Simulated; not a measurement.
InGaAs2

Input file:

```
crystal:
  lattice:
    - [2.1144150349, 1.2207580896, 6.9005105933]
    - [-2.1144150349, 1.2207580896, 6.9005105933]
    - [0.0, -2.4415161791, 6.9005105933]
  atoms:
    - { symbol: In, position: [0.624858, 0.624858, 0.624858] }
    - { symbol: Ga, position: [0.124789, 0.124789, 0.124789] }
    - { symbol: As, position: [0.00475, 0.00475, 0.00475] }
    - { symbol: As, position: [0.495604, 0.495604, 0.495604] }
basis:
  ecutwfc: 500
kpoints:
  mp_grid: { grid: [12, 12, 12] }
hamiltonian:
  xc: r2scan
scf:
  occupations: { method: gaussian, width: 0.1 }
output:
  forces: true
  stress: true
  eigenvalues: true
  write_density: true
  write_potential: true
  elf: true
  volumetric_format: npy
relax:
  adjacent_minimum: "off"
  f_tol: 0.005
  max_steps: 80
  cell: { stress_tol: 0.05 }
```

Launched as:

```sh
dft run input.yaml --threads 1 --pin off --max-ram 2560MiB --backend cpu --events-out ev --progress --plain --runs-dir out
```

Below, planes, directions and counts refer to the conventional cell (a = 4.16 Å, b = 4.16 Å, c = 20.48 Å, α = 90.00°, β = 90.00°, γ = 120.00°).

The fields are those of the run's last geometry, not of the input's.

Space group R3m; a structure from a database of computed crystals, not necessarily the ambient phase.

Computed with an electronic-structure code, DFT r2SCAN, scalar-relativistic, plane waves, PAW.

Q: Predict the valence pseudo-density and electron localisation function between the atoms.

A: Ga–As (2.45 Å): the density is about 0.5 e/Å³ at the midpoint; the ELF peaks at about 0.80 between the atoms: a covalent bond.
In–As (2.64 Å): ρ is about 0.41 e/Å³ halfway; the ELF peaks at about 0.80 between the atoms (a covalent bond).

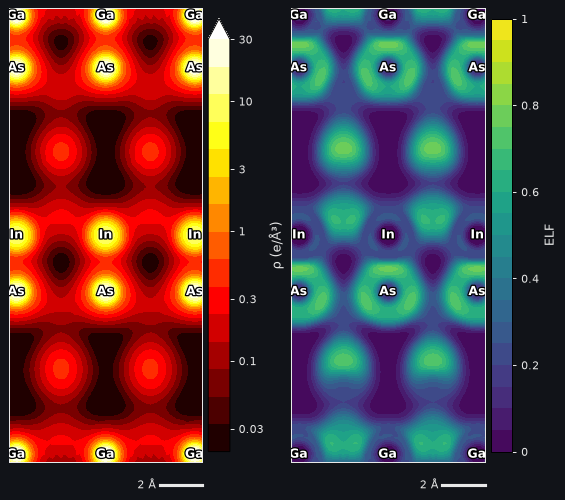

Computed valence pseudo-density and electron localisation function on the (010) plane of the conventional cell, in this order. 

The density is the valence pseudo-density of a PAW calculation; it isn't the true density close to the nuclei.
